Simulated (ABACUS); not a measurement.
Co: single-point calculation at one volume of an equation of state (part 2 of 2)

Co (2 atoms in the cell); Kohn-Sham DFT of a periodic cell, PBE, PseudoDojo NC SR 0.4.1 PBE standard, spin-polarised (ABACUS 3.10.1); cutoff 1319.75 eV, 12×12×7 k-mesh, fermi-dirac of 0.05 eV, collinear spins. The structure derives from a Materials Project entry. It belongs to a series of runs on one base structure; here: volume scaled by 0.98.

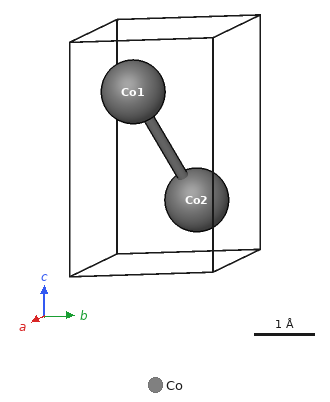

*The structure as given in the input (ball-and-stick view of the cell of the calculation, seen slightly off an axis; atoms are numbered from 1 in the order of the input).*

**Output, continued**
```
 PW ALGORITHM --------------- ION=   1  ELEC=   3--------------------------------
          total magnetism (Bohr mag/cell) = 3.19255277486
       absolute magnetism (Bohr mag/cell) = 3.52605784606
                        nelec for spin up = 18.5962763874
                      nelec for spin down = 15.4037236126

 Density error is 0.000230586616508
                          Error Threshold = 2.50737650358e-05
----------------------------------------------------------
     Energy           Rydberg                 eV
----------------------------------------------------------
 E_KohnSham     -612.1459094460      -8328.6723758573
 E_Harris       -612.0558132193      -8327.4465538055
 E_Fermi        1.4782044248         20.1120029863
----------------------------------------------------------

 PW ALGORITHM --------------- ION=   1  ELEC=   4--------------------------------
          total magnetism (Bohr mag/cell) = 3.20916342551
       absolute magnetism (Bohr mag/cell) = 3.54002629782
                        nelec for spin up = 18.6045817128
                      nelec for spin down = 15.3954182872

 Density error is 7.14623945931e-05
                          Error Threshold = 6.78195930906e-07
----------------------------------------------------------
     Energy           Rydberg                 eV
----------------------------------------------------------
 E_KohnSham     -612.1459458362      -8328.6728709722
 E_Harris       -612.1680938771      -8328.9742105279
 E_Fermi        1.4797940655         20.1336311574
----------------------------------------------------------

 PW ALGORITHM --------------- ION=   1  ELEC=   5--------------------------------
          total magnetism (Bohr mag/cell) = 3.20920840244
       absolute magnetism (Bohr mag/cell) = 3.54488473865
                        nelec for spin up = 18.6046042012
                      nelec for spin down = 15.3953957988

 Density error is 8.29020392224e-06
                          Error Threshold = 2.10183513509e-07
----------------------------------------------------------
     Energy           Rydberg                 eV
----------------------------------------------------------
 E_KohnSham     -612.1459524583      -8328.6729610704
 E_Harris       -612.1544052897      -8328.7879677412
 E_Fermi        1.4796797358         20.1320756220
----------------------------------------------------------

 PW ALGORITHM --------------- ION=   1  ELEC=   6--------------------------------
          total magnetism (Bohr mag/cell) = 3.20944229309
       absolute magnetism (Bohr mag/cell) = 3.54311257804
                        nelec for spin up = 18.6047211465
                      nelec for spin down = 15.3952788535

 Density error is 4.54074379326e-07
                          Error Threshold = 2.43829527125e-08
----------------------------------------------------------
     Energy           Rydberg                 eV
----------------------------------------------------------
 E_KohnSham     -612.1459534763      -8328.6729749202
 E_Harris       -612.1438851082      -8328.6448333282
 E_Fermi        1.4795820187         20.1307461128
----------------------------------------------------------

 PW ALGORITHM --------------- ION=   1  ELEC=   7--------------------------------
          total magnetism (Bohr mag/cell) = 3.20857111777
       absolute magnetism (Bohr mag/cell) = 3.54248454172
                        nelec for spin up = 18.6042855589
                      nelec for spin down = 15.3957144411

 Density error is 7.9093748319e-08
                          Error Threshold = 1.33551288037e-09
----------------------------------------------------------
     Energy           Rydberg                 eV
----------------------------------------------------------
 E_KohnSham     -612.1459535572      -8328.6729760217
 E_Harris       -612.1464774308      -8328.6801036874
 E_Fermi        1.4795642111         20.1305038276
----------------------------------------------------------

 PW ALGORITHM --------------- ION=   1  ELEC=   8--------------------------------
          total magnetism (Bohr mag/cell) = 3.20865949375
       absolute magnetism (Bohr mag/cell) = 3.54269349064
                        nelec for spin up = 18.6043297469
                      nelec for spin down = 15.3956702531

 Density error is 9.01266815687e-09
                          Error Threshold = 2.32628671526e-10
----------------------------------------------------------
     Energy           Rydberg                 eV
----------------------------------------------------------
 E_KohnSham     -612.1459535680      -8328.6729761685
 E_KS(sigma->0) -612.1453906741      -8328.6653176033
 E_Harris       -612.1469680269      -8328.6867785901
 E_band         -32.5052296058       -442.2563374376
 E_one_elec     -242.8299088490      -3303.8704051671
 E_Hartree      147.2511224805       2003.4543026311
 E_xc           -112.2149530648      -1526.7627624833
 E_Ewald        -404.3510883469      -5501.4787940188
 E_entropy(-TS) -0.0011257879        -0.0153171304
 E_descf        0.0000000000         0.0000000000
 E_exx          0.0000000000         0.0000000000
 E_Fermi        1.4795634289         20.1304931859
----------------------------------------------------------

 charge density convergence is achieved
 final etot is -8328.6729762 eV
 EFERMI = 20.130493186 eV

 STATE ENERGY(eV) AND OCCUPATIONS    NSPIN == 2
SPIN UP :
 1/19 kpoint (Cartesian) = 0.0000 0.0000 0.0000 (2297 pws)
       1       -75.8798    0.000992063
       2       -75.8135    0.000992063
       3       -39.3682    0.000992063
       4       -39.0410    0.000992063
       5       -39.0410    0.000992063
       6       -38.9939    0.000992063
       7       -38.9880    0.000992063
       8       -38.9880    0.000992063
       9        10.9026    0.000992063
      10        14.7121    0.000992063
      11        17.3546    0.000992063
      12        17.4143    0.000992063
      13        17.4143    0.000992063
      14        17.7433    0.000992063
      15        17.7433    0.000992063
      16        18.1403    0.000992063
      17        18.1403    0.000992063
      18        19.2960    0.000992063
      19        19.2960    0.000992063
      20        19.8896    0.000984100
      21        26.7044    7.88364e-61
      22        42.3490        0.00000
      23        45.3939        0.00000

 2/19 kpoint (Cartesian) = -0.033939 0.019595 0.0000 (2281 pws)
       1       -75.8759     0.00595238
       2       -75.8116     0.00595238
       3       -39.3600     0.00595238
       4       -39.0595     0.00595238
       5       -39.0470     0.00595238
       6       -39.0071     0.00595238
       7       -38.9971     0.00595238
       8       -38.9911     0.00595238
       9        11.1546     0.00595238
      10        14.8663     0.00595238
      11        17.1514     0.00595238
      12        17.5361     0.00595238
      13        17.5788     0.00595238
      14        17.6907     0.00595238
      15        17.8515     0.00595238
      16        17.9676     0.00595238
      17        18.0643     0.00595238
      18        18.4378     0.00595238
      19        19.3278     0.00595238
      20        21.0840    3.10932e-11
      21        26.7436    2.15734e-60
      22        40.6461        0.00000
      23        43.0219        0.00000

 3/19 kpoint (Cartesian) = -0.067877 0.039189 0.0000 (2269 pws)
       1       -75.8652     0.00595238
       2       -75.8068     0.00595238
       3       -39.3365     0.00595238
       4       -39.1101     0.00595238
       5       -39.0629     0.00595238
       6       -39.0589     0.00595238
       7       -39.0070     0.00595238
       8       -38.9999     0.00595238
       9        11.8817     0.00595238
      10        15.2464     0.00595238
      11        16.8665     0.00595238
      12        17.1782     0.00595238
      13        17.4984     0.00595238
      14        17.8770     0.00595238
      15        17.8802     0.00595238
      16        17.9024     0.00595238
      17        18.0710     0.00595238
      18        18.1550     0.00595238
      19        19.3949     0.00595238
      20        22.7423    1.22713e-25
      21        26.8829    1.32945e-61
      22        36.8744        0.00000
      23        40.7341        0.00000

 4/19 kpoint (Cartesian) = -0.10182 0.058784 0.0000 (2259 pws)
       1       -75.8500     0.00595238
       2       -75.8007     0.00595238
       3       -39.3014     0.00595238
       4       -39.1799     0.00595238
       5       -39.1283     0.00595238
       6       -39.0841     0.00595238
       7       -39.0237     0.00595238
       8       -39.0124     0.00595238
       9        12.9748     0.00595238
      10        15.5437     0.00595238
      11        16.4077     0.00595238
      12        16.6992     0.00595238
      13        17.3937     0.00595238
      14        17.6522     0.00595238
      15        17.8543     0.00595238
      16        18.3642     0.00595238
      17        18.3795     0.00595238
      18        18.5914     0.00595238
      19        19.4575     0.00595237
      20        24.5981    9.32215e-42
      21        27.1548    5.78048e-64
      22        33.1343        0.00000
      23        38.6048        0.00000

 5/19 kpoint (Cartesian) = -0.13575 0.078378 0.0000 (2264 pws)
       1       -75.8338     0.00595238
       2       -75.7957     0.00595238
       3       -39.2604     0.00595238
       4       -39.2503     0.00595238
       5       -39.1964     0.00595238
       6       -39.1048     0.00595238
       7       -39.0462     0.00595238
       8       -39.0254     0.00595238
       9        14.1472     0.00595238
      10        15.4614     0.00595238
      11        15.8491     0.00595238
      12        16.8293     0.00595238
      13        17.4498     0.00595238
      14        17.5275     0.00595238
      15        17.6586     0.00595238
      16        18.9129     0.00595238
      17        19.0643     0.00595238
      18        19.1048     0.00595238
      19        19.4996     0.00595236
      20        26.6104    3.09777e-59
      21        27.2206    1.55086e-64
      22        30.2109        0.00000
      23        36.9069        0.00000

 6/19 kpoint (Cartesian) = -0.16969 0.097973 0.0000 (2264 pws)
       1       -75.8205     0.00595238
       2       -75.7934     0.00595238
       3       -39.3020     0.00595238
       4       -39.2454     0.00595238
       5       -39.2224     0.00595238
       6       -39.1197     0.00595238
       7       -39.0705     0.00595238
       8       -39.0351     0.00595238
       9        14.8850     0.00595238
      10        15.2639     0.00595238
      11        15.5144     0.00595238
      12        17.2246     0.00595238
      13        17.3118     0.00595238
      14        17.5202     0.00595238
      15        17.7481     0.00595238
      16        19.3133     0.00595238
      17        19.4552     0.00595237
      18        19.5216     0.00595235
      19        20.2934    0.000220386
      20        25.3824    1.43573e-48
      21        28.6815    3.17602e-77
      22        30.0264    6.60967e-89
      23        34.6706        0.00000

[... levels at 32 further k points ...]

------------------------------------------------------------------------------------------
 TOTAL-FORCE (eV/Angstrom)
------------------------------------------------------------------------------------------
                       Co1         0.0000000000         0.0000000000         0.0000000000
                       Co2         0.0000000000         0.0000000000         0.0000000000
------------------------------------------------------------------------------------------

----------------------------------------------------------------
 TOTAL-STRESS (KBAR)
----------------------------------------------------------------
       111.1675521919         0.0000000026         0.0000000000
         0.0000000026       111.1675521908         0.0000000000
         0.0000000000        -0.0000000000        81.6780020815
----------------------------------------------------------------
 TOTAL-PRESSURE: 101.337702 KBAR

 --------------------------------------------
 !FINAL_ETOT_IS -8328.6729761684910045 eV
 --------------------------------------------
```

This output came from the following input.

**Input file**
```
INPUT_PARAMETERS
suffix              Co
calculation         scf
basis_type          pw
pseudo_dir          ./
symmetry            1
dft_functional      pbe
ecutwfc             97
pseudo_rcut         10
nspin               2
nbands              23
ks_solver           dav
smearing_method     fd
smearing_sigma      0.00367493
scf_thr             1e-08
scf_nmax            100
mixing_type         broyden
mixing_beta         0.4
cal_force           1
cal_stress          1
kpar                4
```

**File STRU**
```
ATOMIC_SPECIES
Co 58.9332 Co.upf

LATTICE_CONSTANT
1.8897261246

LATTICE_VECTORS
2.4554087999 0.0000000000 0.0000000000
-1.2277044000 2.1264463974 0.0000000000
0.0000000000 0.0000000000 3.9941557227

ATOMIC_POSITIONS
Direct

Co
0.0
2
0.6666666667 0.3333333333 0.7500000000 1 1 1 mag 2
0.3333333333 0.6666666667 0.2500000000 1 1 1 mag 2
```

**File KPT**
```
K_POINTS
0
Gamma
12 12 7 0 0 0
```

Run as:
```bash
OMP_NUM_THREADS=1 mpirun -np 4 abacus > log
```

**Results in brief**

| quantity | value |
| --- | --- |
| outcome | converged |
| space group (tolerance 0.01 Å) | P6₃/mmc (194) |
| electrons treated | 34 |
| free energy | −8328.6730 eV |
| Fermi energy | 20.130 eV |
| gap on the k-point mesh | none (metallic) |
| net moment of the cell | 3.21 μB |
| integrated absolute moment | 3.54 μB |
| pressure | 10.13 GPa |
| largest force (length of the vector) | under 0.001 eV/Å |
| hardware | 4 threads of Intel Xeon (Granite Rapids), 192 GiB of memory available, shared host |

**Notes**

The cell is under a pressure of 10.1 GPa at this level, so it is not at its equilibrium volume.
